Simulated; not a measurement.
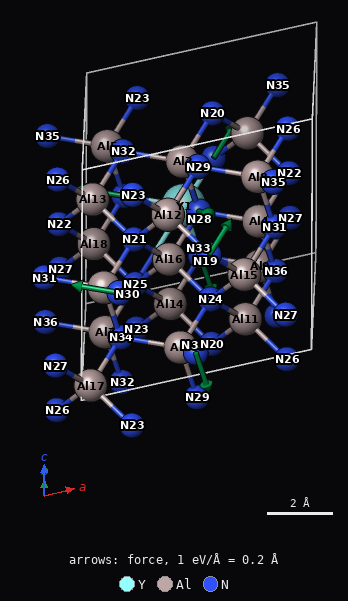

Starting geometry of a defect cell of composition YAl$_{17}$N$_{18}$ with the computed forces as green arrows. A ball-and-stick model of the cell of the calculation (origin shifted), seen from a free direction.

These are results of DFT PBE, scalar-relativistic, plane waves, PAW, not measurements. (plane-wave cutoff 420 eV; k-point mesh 2 × 2 × 2; occupations gaussian; smearing width 0.02 eV; mesh shifted by (0.5, 0.5, 0.5); no spin polarisation; atoms relaxed in a fixed cell; force threshold 0.03 eV/Å; at most 40 steps)

**What follows when this structure is relaxed?**

It isn't relaxed: the largest force vector, on N atoms, is 7.87 eV/Å. The atoms end up moving mostly along the starting forces (cosine between the two patterns 0.93). The largest moves, 0.26 Å, are those of N atoms. By element the largest moves are N 0.26 Å, Al 0.08 Å, Y 0.04 Å. The cell doesn't change. Near-neighbour distances that change, for instance: N–Y 1.915 → 2.198 Å, N–Y 1.902 → 2.149 Å, Al–Y 3.092 → 3.195 Å, N–Y 3.103 → 3.006 Å. Among the angles between lasting bonds that change: Y–N–Al 110.7° → 104.3°, N–Al–N 110.7° → 104.6°, Al–N–Al 108.2° → 114.2°. After 4 accepted moves (5 points after the start) the energy has fallen by 3.592 eV per cell of the calculation. The largest force component goes from 7.5 to 0.0092 eV/Å. The line search rejected the trial step at point 2 of the run, counted from 0.

Limits of the set-up: the periodic images lie only 7.4 Å apart, so the values are limited by the cell's size.

The PBE relaxation behind this (36 atoms in its input) took 13 s of wall time on 8 threads of Arm Neoverse V1, with a peak memory of 0.77 GiB. Launch command: `dft run input.yaml --threads 8 --pin off --max-ram 16384MiB --backend cpu --events-out ev --progress --plain --runs-dir out`. The host was shared, and the program was a development build.
